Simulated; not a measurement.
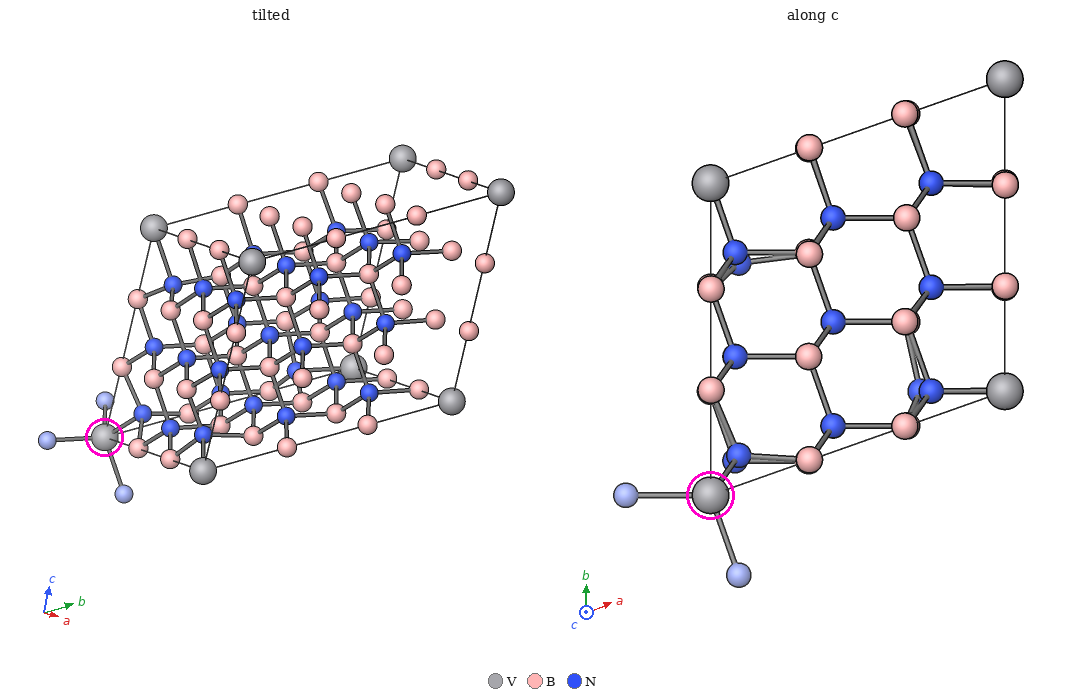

Crystal structure, ball-and-stick style, seen slightly off an axis and along the c axis. The simulation cell is drawn as a box. The neighbours of the ringed atom that lie outside the box are added in fainter colours.

The composition is VB$_{26}$N$_{27}$.

**What lies around B?**

Each B has four N in a tetrahedral arrangement.

**What element is marked by the ring, and how is it coordinated?**

It is the only vanadium atom in the cell, bonded to four N in a tetrahedral arrangement.

**What is the topology of the bonding, in broad terms?**

The bonds build a three-dimensional framework.

The starting point was a structure as deposited in the Crystallography Open Database, repeated into a supercell with a point defect put in. The atoms were relaxed in a fixed cell with DFT, PBE, plane-wave PAW, scalar-relativistic.

At this level of theory the cell isn't at rest (compressed, at 17 GPa), so its distances can differ from those at equilibrium, the more so the softer the solid.

Time and hardware: the run behind this (54 atoms in its input) took 6.1 min of wall time on one thread of Arm Neoverse V1. Command: `dft run input.yaml --threads 1 --pin off --max-ram 3072MiB --backend cpu --events-out ev --progress --plain --runs-dir out`. The host was shared, and the program was a development build.
